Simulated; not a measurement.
Run report: AlN, geometry relaxation (part 3 of 3)

The same run, continued: AlN (slab, 48 atoms in the cell); DFT PBE+D3(BJ), scalar-relativistic, plane waves, PAW, no spin polarisation; cutoff 420 eV, 3×2×1 k-mesh, Gaussian smearing of 0.05 eV. The structure derives from an entry of the Crystallography Open Database. The input holds or restrains some coordinates. It belongs to a series of runs on one base structure; here: clean slab, lower planes held.

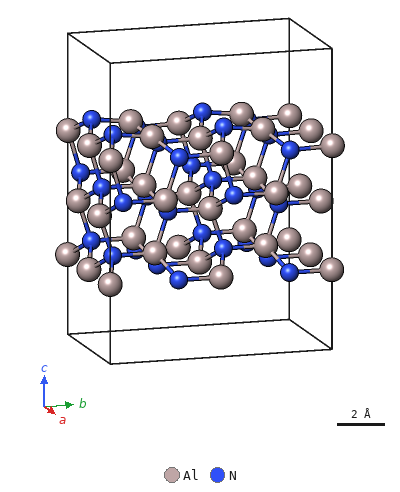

The geometry at step 6 of the log (ball-and-stick view of the cell of the calculation, with the vacuum cut short, seen slightly off an axis).

Output, continued
```
  k-point 3: bands = ["-15.6364", "-15.6364", "-15.1057", "-15.1057", "-15.0372", "-15.0372", "-14.6681", "-14.6681", "-14.3851", "-14.3851", "-14.0741", "-14.0741", "-14.0464", "-14.0464", "-13.7768", "-13.7768", "-13.2032", "-13.2032", "-12.9904", "-12.9904", "-12.7784", "-12.7784", "-12.5497", "-12.5497", "-6.1243", "-6.1243", "-6.0317", "-6.0317", "-5.9992", "-5.9992", "-5.8387", "-5.8387", "-5.7138", "-5.7138", "-5.5365", "-5.5365", "-5.4782", "-5.4782", "-5.3315", "-5.3315", "-5.1554", "-5.1554", "-4.7485", "-4.7485", "-4.5319", "-4.5319", "-4.3376", "-4.3376", "-3.8500", "-3.8500", "-3.8151", "-3.8151", "-3.7190", "-3.7190", "-3.7165", "-3.7165", "-3.4590", "-3.4590", "-3.2289", "-3.2289", "-3.1691", "-3.1691", "-2.9972", "-2.9972", "-2.9095", "-2.9095", "-2.8748", "-2.8748", "-2.6615", "-2.6615", "-2.3191", "-2.3191", "-2.0668", "-2.0668", "-2.0174", "-2.0174", "-1.8872", "-1.8872", "-1.7605", "-1.7605", "-1.7294", "-1.7294", "-1.6908", "-1.6908", "-1.5903", "-1.5903", "-1.2846", "-1.2846", "-0.8655", "-0.8655", "-0.8275", "-0.8275", "-0.6461", "-0.6461", "-0.5983", "-0.5983", "1.5555", "1.5555", "1.9957", "1.9957", "2.7914", "2.7914", "3.1813", "3.1813", "4.6749", "4.6749", "4.7286", "4.7286", "5.0826", "5.0826", "5.1600", "5.1600", "5.2999", "5.2999", "5.5122", "5.5122", "5.5646", "5.5646", "5.6425", "5.6425", "5.8120", "5.8120", "6.2287", "6.2287", "6.2476", "6.2476", "6.3977", "6.3977", "6.4630", "6.4630", "6.8222", "6.8222", "6.8307", "6.8307", "6.8931", "6.8931", "6.9375", "6.9375", "7.1032", "7.1032", "7.5380", "7.5380", "7.5633", "7.5633"]
--- Relaxed structure (6 steps of the walk, 6 accepted, 0 SCFs on fresh bases) ---
  F+E_penalty+E_count = -22173.01676196 eV   max|allowed force component| = 3.342e-3 eV/Å
  atoms:
    - { symbol: Al, position: [0.5, 0.9992212452000001, 0.35901362900000006] }
    - { symbol: Al, position: [0.5, 0.4992212452, 0.35901362900000006] }
    - { symbol: Al, position: [0.0, 0.9992212452000001, 0.35901362900000006] }
    - { symbol: Al, position: [0.0, 0.4992212452, 0.35901362900000006] }
    - { symbol: N, position: [0.5, 0.30827875480000005, 0.35901362900000006] }
    - { symbol: N, position: [0.5, 0.8082787548000002, 0.35901362900000006] }
    - { symbol: N, position: [0.0, 0.30827875480000005, 0.35901362900000006] }
    - { symbol: N, position: [0.0, 0.8082787548000002, 0.35901362900000006] }
    - { symbol: Al, position: [0.7500000000000001, 0.24922124520000002, 0.3992954493000001] }
    - { symbol: Al, position: [0.7500000000000001, 0.7492212452000001, 0.3992954493000001] }
    - { symbol: Al, position: [0.25, 0.24922124520000002, 0.3992954493000001] }
    - { symbol: Al, position: [0.25, 0.7492212452000001, 0.3992954493000001] }
    - { symbol: N, position: [0.7500000000000001, 0.058278754800000006, 0.3992954493000001] }
    - { symbol: N, position: [0.7500000000000001, 0.5582787548000001, 0.3992954493000001] }
    - { symbol: N, position: [0.25, 0.058278754800000006, 0.3992954493000001] }
    - { symbol: N, position: [0.25, 0.5582787548000001, 0.3992954493000001] }
    - { symbol: Al, position: [0.7500000000000001, 0.9992212452000001, 0.4798590899000001] }
    - { symbol: Al, position: [0.7500000000000001, 0.4992212452, 0.4798590899000001] }
    - { symbol: Al, position: [0.25, 0.9992212452000001, 0.4798590899000001] }
    - { symbol: Al, position: [0.25, 0.4992212452, 0.4798590899000001] }
    - { symbol: N, position: [0.7500000000000001, 0.30827875480000005, 0.4798590899000001] }
    - { symbol: N, position: [0.7500000000000001, 0.8082787548000002, 0.4798590899000001] }
    - { symbol: N, position: [0.25, 0.30827875480000005, 0.4798590899000001] }
    - { symbol: N, position: [0.25, 0.8082787548000002, 0.4798590899000001] }
    - { symbol: Al, position: [-8.586994313638753e-19, 0.2482737914571561, 0.5179823673628745] }
    - { symbol: Al, position: [-8.586994313638756e-19, 0.7482737914571561, 0.5179823673628745] }
    - { symbol: Al, position: [0.5, 0.2482737914571561, 0.5179823673628745] }
    - { symbol: Al, position: [0.5, 0.7482737914571561, 0.5179823673628745] }
    - { symbol: N, position: [-4.606537206484424e-19, 0.05809867176243307, 0.5189829487613553] }
    - { symbol: N, position: [-4.606537206484423e-19, 0.5580986717624332, 0.5189829487613553] }
    - { symbol: N, position: [0.5, 0.05809867176243307, 0.5189829487613553] }
    - { symbol: N, position: [0.5, 0.5580986717624332, 0.5189829487613553] }
    - { symbol: Al, position: [1.1997951052050787e-18, 1.002190581040132, 0.6037205175398357] }
    - { symbol: Al, position: [1.1997951052050787e-18, 0.5021905810401317, 0.6037205175398357] }
    - { symbol: Al, position: [0.5, 1.002190581040132, 0.6037205175398357] }
    - { symbol: Al, position: [0.5, 0.5021905810401317, 0.6037205175398357] }
    - { symbol: N, position: [3.3110422260117084e-20, 0.3113266576092425, 0.6007877815242935] }
    - { symbol: N, position: [3.311042226011727e-20, 0.8113266576092425, 0.6007877815242935] }
    - { symbol: N, position: [0.5, 0.3113266576092425, 0.6007877815242935] }
    - { symbol: N, position: [0.5, 0.8113266576092425, 0.6007877815242935] }
    - { symbol: Al, position: [0.25, 0.23635604577916514, 0.6292760871102605] }
    - { symbol: Al, position: [0.25, 0.7363560457791651, 0.6292760871102605] }
    - { symbol: Al, position: [0.7500000000000001, 0.23635604577916514, 0.6292760871102605] }
    - { symbol: Al, position: [0.7500000000000001, 0.7363560457791651, 0.6292760871102605] }
    - { symbol: N, position: [0.25, 0.05995274219182878, 0.6388904295549195] }
    - { symbol: N, position: [0.25, 0.5599527421918289, 0.6388904295549195] }
    - { symbol: N, position: [0.7500000000000001, 0.05995274219182878, 0.6388904295549195] }
    - { symbol: N, position: [0.7500000000000001, 0.5599527421918289, 0.6388904295549195] }
```

Trajectory as extended XYZ (Å, eV, eV/Å), 2 of the 6 frames kept, from step=1 to step=6
```
48
Lattice="6.2188 0.0000 0.0000 0.0000 9.9576 0.0000 0.0000 0.0000 22.2833" Properties=species:S:1:pos:R:3:forces:R:3 step=1 energy=-22171.07806
Al    3.1094    9.9498    8.0000    0.0000  -1.8301   1.8641
Al    3.1094    4.9710    8.0000    0.0000  -1.8301   1.8641
Al    0.0000    9.9498    8.0000    0.0000  -1.8301   1.8641
Al    0.0000    4.9710    8.0000    0.0000  -1.8301   1.8641
N     3.1094    3.0697    8.0000    0.0000   0.8080   0.3225
N     3.1094    8.0485    8.0000    0.0000   0.8080   0.3225
N     0.0000    3.0697    8.0000    0.0000   0.8080   0.3225
N     0.0000    8.0485    8.0000    0.0000   0.8080   0.3225
Al    4.6641    2.4816    8.8976    0.0000   1.0500  -1.5947
Al    4.6641    7.4604    8.8976    0.0000   1.0500  -1.5947
Al    1.5547    2.4816    8.8976    0.0000   1.0500  -1.5947
Al    1.5547    7.4604    8.8976    0.0000   1.0500  -1.5947
N     4.6641    0.5803    8.8976    0.0000   0.3262  -1.2360
N     4.6641    5.5591    8.8976    0.0000   0.3262  -1.2360
N     1.5547    0.5803    8.8976    0.0000   0.3262  -1.2360
N     1.5547    5.5591    8.8976    0.0000   0.3262  -1.2360
Al    4.6641    9.9498   10.6928    0.0000  -0.2992   0.3691
Al    4.6641    4.9710   10.6928    0.0000  -0.2992   0.3691
Al    1.5547    9.9498   10.6928    0.0000  -0.2992   0.3691
Al    1.5547    4.9710   10.6928    0.0000  -0.2992   0.3691
N     4.6641    3.0697   10.6928    0.0000  -0.0548   0.7082
N     4.6641    8.0485   10.6928    0.0000  -0.0548   0.7082
N     1.5547    3.0697   10.6928    0.0000  -0.0548   0.7082
N     1.5547    8.0485   10.6928    0.0000  -0.0548   0.7082
Al    0.0000    2.4816   11.5904    0.0000  -0.2992  -0.3691
Al    0.0000    7.4604   11.5904    0.0000  -0.2992  -0.3691
Al    3.1094    2.4816   11.5904    0.0000  -0.2992  -0.3691
Al    3.1094    7.4604   11.5904    0.0000  -0.2992  -0.3691
N     0.0000    0.5803   11.5904    0.0000  -0.0548  -0.7082
N     0.0000    5.5591   11.5904    0.0000  -0.0548  -0.7082
N     3.1094    0.5803   11.5904    0.0000  -0.0548  -0.7082
N     3.1094    5.5591   11.5904    0.0000  -0.0548  -0.7082
Al    0.0000    9.9498   13.3857    0.0000   1.0500   1.5947
Al    0.0000    4.9710   13.3857    0.0000   1.0500   1.5947
Al    3.1094    9.9498   13.3857    0.0000   1.0500   1.5947
Al    3.1094    4.9710   13.3857    0.0000   1.0500   1.5947
N     0.0000    3.0697   13.3857    0.0000   0.3262   1.2360
N     0.0000    8.0485   13.3857    0.0000   0.3262   1.2360
N     3.1094    3.0697   13.3857    0.0000   0.3262   1.2360
N     3.1094    8.0485   13.3857    0.0000   0.3262   1.2360
Al    1.5547    2.4816   14.2833    0.0000  -1.8301  -1.8641
Al    1.5547    7.4604   14.2833    0.0000  -1.8301  -1.8641
Al    4.6641    2.4816   14.2833    0.0000  -1.8301  -1.8641
Al    4.6641    7.4604   14.2833    0.0000  -1.8301  -1.8641
N     1.5547    0.5803   14.2833    0.0000   0.8080  -0.3225
N     1.5547    5.5591   14.2833    0.0000   0.8080  -0.3225
N     4.6641    0.5803   14.2833    0.0000   0.8080  -0.3225
N     4.6641    5.5591   14.2833    0.0000   0.8080  -0.3225
48
Lattice="6.2188 0.0000 0.0000 0.0000 9.9576 0.0000 0.0000 0.0000 22.2833" Properties=species:S:1:pos:R:3:forces:R:3 step=6 energy=-22173.01676
Al    3.1094    9.9498    8.0000    0.0000  -1.8105   1.8787
Al    3.1094    4.9710    8.0000    0.0000  -1.8105   1.8787
Al    0.0000    9.9498    8.0000    0.0000  -1.8105   1.8787
Al    0.0000    4.9710    8.0000    0.0000  -1.8105   1.8787
N     3.1094    3.0697    8.0000    0.0000   0.7998   0.3510
N     3.1094    8.0485    8.0000    0.0000   0.7998   0.3510
N     0.0000    3.0697    8.0000    0.0000   0.7998   0.3510
N     0.0000    8.0485    8.0000    0.0000   0.7998   0.3510
Al    4.6641    2.4816    8.8976    0.0000   1.0153  -1.7208
Al    4.6641    7.4604    8.8976    0.0000   1.0153  -1.7208
Al    1.5547    2.4816    8.8976    0.0000   1.0153  -1.7208
Al    1.5547    7.4604    8.8976    0.0000   1.0153  -1.7208
N     4.6641    0.5803    8.8976    0.0000   0.3197  -1.3144
N     4.6641    5.5591    8.8976    0.0000   0.3197  -1.3144
N     1.5547    0.5803    8.8976    0.0000   0.3197  -1.3144
N     1.5547    5.5591    8.8976    0.0000   0.3197  -1.3144
Al    4.6641    9.9498   10.6928    0.0000  -0.3199   0.3608
Al    4.6641    4.9710   10.6928    0.0000  -0.3199   0.3608
Al    1.5547    9.9498   10.6928    0.0000  -0.3199   0.3608
Al    1.5547    4.9710   10.6928    0.0000  -0.3199   0.3608
N     4.6641    3.0697   10.6928    0.0000  -0.0048   0.4496
N     4.6641    8.0485   10.6928    0.0000  -0.0048   0.4496
N     1.5547    3.0697   10.6928    0.0000  -0.0048   0.4496
N     1.5547    8.0485   10.6928    0.0000  -0.0048   0.4496
Al    0.0000    2.4722   11.5423    0.0000   0.0001   0.0033
Al    0.0000    7.4510   11.5423    0.0000   0.0001   0.0033
Al    3.1094    2.4722   11.5423    0.0000   0.0001   0.0033
Al    3.1094    7.4510   11.5423    0.0000   0.0001   0.0033
N     0.0000    0.5785   11.5646    0.0000   0.0011  -0.0027
N     0.0000    5.5573   11.5646    0.0000   0.0011  -0.0027
N     3.1094    0.5785   11.5646    0.0000   0.0011  -0.0027
N     3.1094    5.5573   11.5646    0.0000   0.0011  -0.0027
Al    0.0000    9.9794   13.4529    0.0000  -0.0025  -0.0008
Al    0.0000    5.0006   13.4529    0.0000  -0.0025  -0.0008
Al    3.1094    9.9794   13.4529    0.0000  -0.0025  -0.0008
Al    3.1094    5.0006   13.4529    0.0000  -0.0025  -0.0008
N     0.0000    3.1001   13.3875    0.0000  -0.0009  -0.0006
N     0.0000    8.0788   13.3875    0.0000  -0.0009  -0.0006
N     3.1094    3.1001   13.3875    0.0000  -0.0009  -0.0006
N     3.1094    8.0788   13.3875    0.0000  -0.0009  -0.0006
Al    1.5547    2.3535   14.0223    0.0000  -0.0006  -0.0009
Al    1.5547    7.3323   14.0223    0.0000  -0.0006  -0.0009
Al    4.6641    2.3535   14.0223    0.0000  -0.0006  -0.0009
Al    4.6641    7.3323   14.0223    0.0000  -0.0006  -0.0009
N     1.5547    0.5970   14.2366    0.0000   0.0033  -0.0033
N     1.5547    5.5758   14.2366    0.0000   0.0033  -0.0033
N     4.6641    0.5970   14.2366    0.0000   0.0033  -0.0033
N     4.6641    5.5758   14.2366    0.0000   0.0033  -0.0033
```

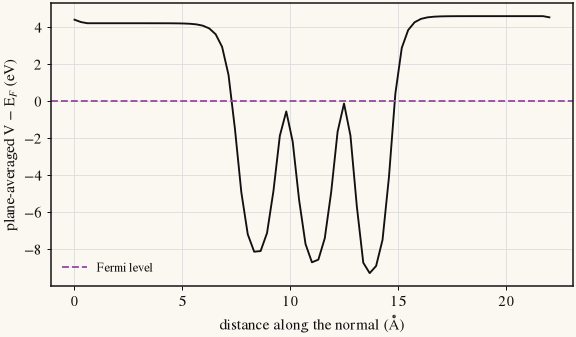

Plane average of the electrostatic potential energy of an electron across the cell, from the Fermi level. The vacuum level lies 4.58 eV above the Fermi level on the upper side and 4.20 eV on the lower.

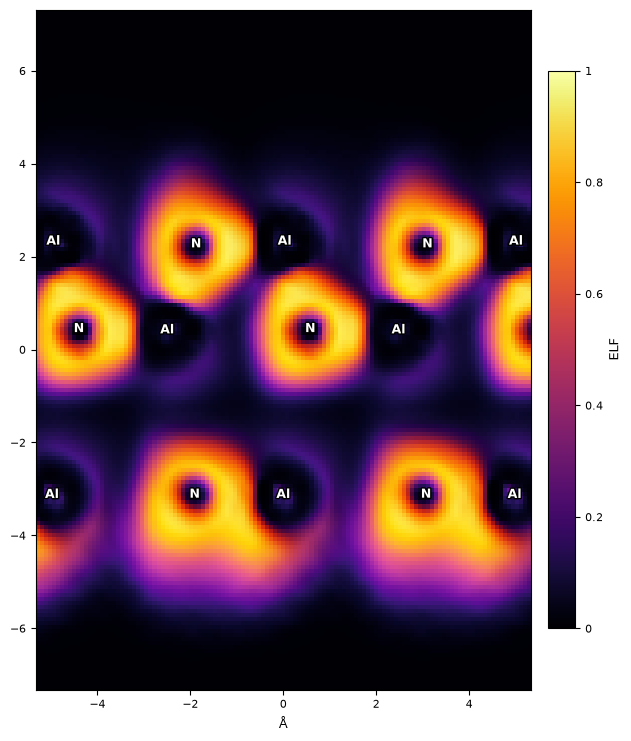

Electron localisation function on the (100) plane of the calculation cell, a cut from vacuum to vacuum. The section cuts through Al and N sites. Al–N (1.90 Å): the ELF is about 0.85 at the midpoint. Al–N (1.95 Å): the ELF is about 0.85 at the midpoint. The fields are those of the smooth PAW valence density.

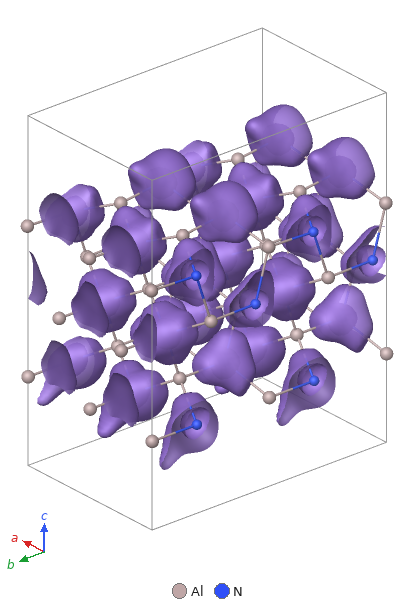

Isosurface of the ELF at 0.75 (purple), seen at an oblique angle. Core shells and regions of very low density are left out. Sticks mark near contacts. Along the contacts the grid gives the following. Al–N (1.77 Å): the ELF is about 0.80 at the midpoint. Al–N (1.83 Å): the ELF is about 0.85 at the midpoint.

Cost: a run of the PBE+D3(BJ) relaxation behind this (48 atoms in its input) took 82 s (wall time) on 4 threads of Intel Xeon 6975P-C (Granite Rapids), with a peak memory of 3 GiB. The command was `dft run input.yaml --threads 4 --pin off --max-ram 10240MiB --backend cpu --events-out ev --progress --plain --runs-dir out`. The host was shared, so the time is rough. The program was a development build.
